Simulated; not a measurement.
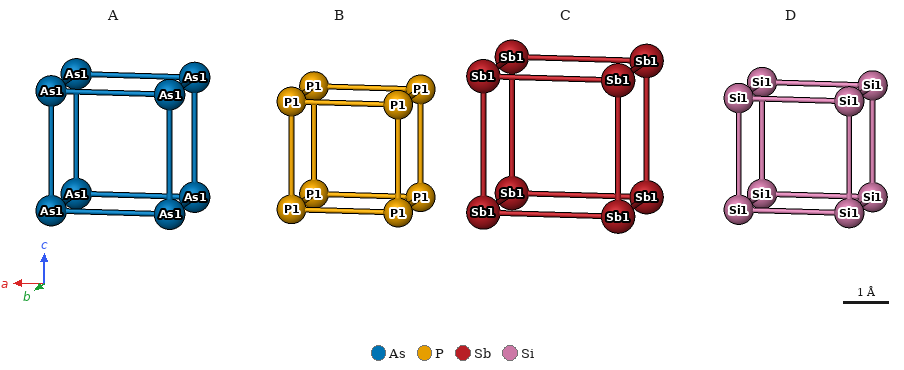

One structure type (space group Pm-3m for the parent) with different elements on its sites, each relaxed in cell and atoms to zero pressure (within 0.1 GPa). A ball-and-stick model of the cell of the calculation, seen from a free direction.

Method: DFT PBEsol, scalar-relativistic, plane waves, PAW. (plane-wave cutoff 420 eV; occupations gaussian; smearing width 0.1 eV; no spin polarisation) The k-mesh is chosen for each cell (16×16×16, 18×18×18, 14×14×14).

Give the formulas, and rank the crystals by volume per atom, smallest first.

Answer. B = P (14.2 Å³), D = Si (15.8 Å³), A = As (19.4 Å³), C = Sb (28.7 Å³).

Time and hardware: 4 of the runs behind this (PBEsol cell relaxation) took 9.3 to 22 s of wall time each, on one thread of Intel Xeon Platinum 8259CL (Skylake/Cascade Lake) or Intel Xeon at 2.7 GHz. Shared hosts; development build.
